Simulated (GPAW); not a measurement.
System: NbB₂ (space group P6/mmm).

Computed with GPAW 26.7.0: PAW DFT in plane waves, on a grid or in atomic orbitals, no spin polarisation; energies at scaled volumes of the given cell, shape and fractions fixed, counted from the fit's minimum, third-order Birch-Murnaghan fit. All runs: no spin polarisation.

| setting | value |
| --- | --- |
| k mesh | 7×7×6 |
| occupations | Fermi–Dirac |
| smearing width | 0.05 eV |
| wave cutoff | 800 eV |

Settings that differ: vdW-DF-cx: potentials GPAW-PAW-data-sets-(gpaw-data-1.2.1); LDA: potentials PAW-data-sets-made-by gpaw-setup-for-the-functional.

Describe the result: the energy against volume, with one curve for each functional. The cases: vdW-DF-cx; LDA.

The fitted equilibrium volumes, smallest first, are LDA 8.902, vdW-DF-cx 9.243 Å³/atom. The fitted bulk moduli, smallest first, are vdW-DF-cx 290.9, LDA 313.9 GPa.

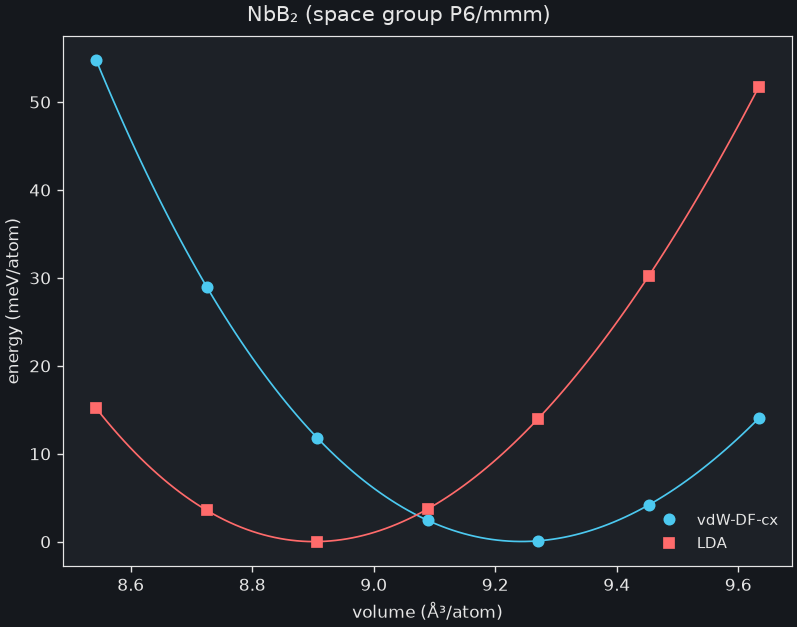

Note: the atomic fractions, and in a volume scan the shape, are frozen while scaling, which makes layered, chain and framework solids too stiff.

Wall time of the runs with 3 atoms in the input: vdW-DF-cx equation of state, 2.1 min; LDA equation of state, 2.2 min. They ran on one thread of Arm Neoverse V1. This isn't a like-for-like benchmark. The hosts were shared with other jobs.
